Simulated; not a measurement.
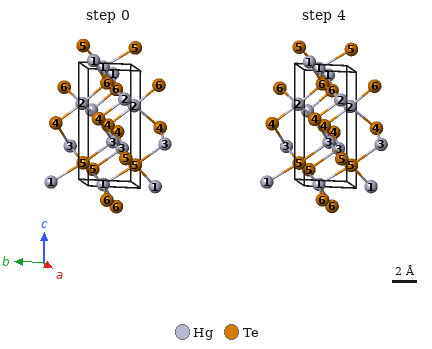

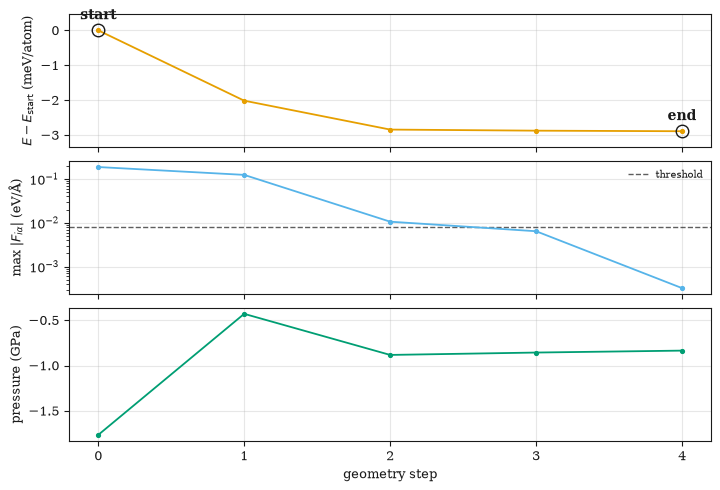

First and last geometry of a relaxation of crystalline HgTe (set up in P3_221), with the history of the run. A ball-and-stick model of the cell of the calculation, seen from a free direction.

Case: biaxial strain in the a-b plane of +4.0 %; c and atoms relaxed.

Computed with DFT PBE+D3(BJ), scalar-relativistic, plane waves, PAW.

Input
```yaml
crystal:
  lattice:
    - [4.7047761438, 0.0, 0.0]
    - [-2.3523880719, 4.0744556596, 0.0]
    - [0.0, 0.0, 10.0038169504]
  atoms:
    - { symbol: Hg, position: [0.6516364177, 0.6516364177, 0.0] }
    - { symbol: Hg, position: [0.3483635823, 0.0, 0.6666666667] }
    - { symbol: Hg, position: [0.0, 0.3483635823, 0.3333333333] }
    - { symbol: Te, position: [0.5377263367, 0.5377263367, 0.5] }
    - { symbol: Te, position: [0.4622736633, 0.0, 0.1666666667] }
    - { symbol: Te, position: [0.0, 0.4622736633, 0.8333333333] }
basis:
  ecutwfc: 420
kpoints:
  mp_grid: { grid: [12, 12, 4] }
hamiltonian:
  xc: pbe
  dispersion: d3bj
scf:
  occupations: { method: gaussian, width: 0.02 }
output:
  forces: true
  stress: true
  eigenvalues: true
relax:
  adjacent_minimum: "off"
  f_tol: 0.008
  max_steps: 40
  cell: { stress_tol: 0.015, fix: [a, b, gamma] }
```

Run as
```bash
dft run input.yaml --threads 1 --pin off --max-ram 2560MiB --backend cpu --events-out ev --progress --plain --runs-dir out
```

> What do the curves and the structures tell?

The run was cut off at its time limit before it had confirmed the relaxation, so the last structure need not be the relaxed one. The energy falls by 2.9 meV per atom in 4 geometry steps. The largest force component goes from 0.19 to 0.00032 eV/Å. The pressure goes from −1.77 to −0.84 GPa. The largest moves relative to the cell, 0.032 Å, are those of Te4, Te5 and Te6. Te5 goes along +a. By element the largest moves are Te 0.032 Å, Hg 0.024 Å. Cell: a = b unchanged at 4.705 Å, c 10.004 → 9.892 Å (−1.1 %). Volume −1.1 %. Some distances before and after: Hg1–Te5 2.778 → 2.744 Å, Hg1–Te5 (another image) 3.200 → 3.212 Å. The space group stays P3_221 (No. 154).

```
step  E − E(0), meV/atom  largest force component, eV/Å  pressure, GPa  volume, Å³/atom
   0                0.00                         0.1879          -1.77           31.961
   1               -2.01                         0.1244          -0.43           31.513
   2               -2.84                         0.0106          -0.88           31.588
   3               -2.87                         0.0064          -0.86           31.580
   4               -2.89                         0.0003          -0.84           31.604
```

The PBE+D3(BJ) cell relaxation behind this (6 atoms in its input) was stopped at its time limit after 5.8 min of wall time on one thread of Intel Xeon at 2.7 GHz, with a peak memory of 0.85 GiB. The host was shared, so the time is rough. The program was a development build.
